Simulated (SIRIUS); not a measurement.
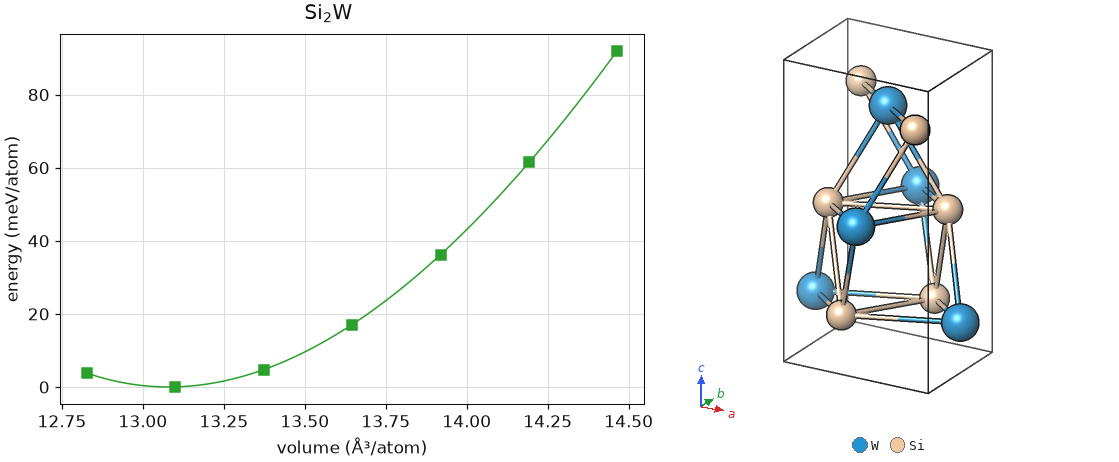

Energy against volume for Si₂W, space group P6_222 (No. 180). The conventional cell is drawn beside the plot.

A third-order Birch–Murnaghan fit gives V0 = 13.08 Å³/atom, B0 = 241 GPa and B′ = 4.4. The energy is 3.79 meV/atom at volume 12.83 Å³/atom and 92.01 meV/atom at 14.46 Å³/atom; the lowest computed point is at volume 13.10 Å³/atom (0.04 meV/atom), and no other minimum shows.

Calculation (SIRIUS 7.12.0): all-electron LAPW DFT, no spin polarisation; energies at scaled volumes of the given cell, shape and fractions fixed, counted from the fit's minimum, third-order Birch-Murnaghan fit. Level: LDA.

k mesh 6×6×3; occupations Fermi–Dirac; smearing width 0.05 eV; potentials all electron FP LAPW; program settings basis apw+lo standard, gk cutoff 3.64 1/bohr, pw cutoff 20 1/bohr.

Cell as given: a = 4.617 Å, b = 4.617 Å, c = 6.653 Å, α = 90.00°, β = 90.00°, γ = 120.00°; 9 atoms.

Limits of the calculation: the atomic fractions, and in a volume scan the shape, are frozen while scaling, which makes layered, chain and framework solids too stiff.

Cost: the LDA equation of state behind this (9 atoms in its input) took 35 min on 2 threads of Arm Neoverse V1. The host was shared with other jobs, which can slow a run.
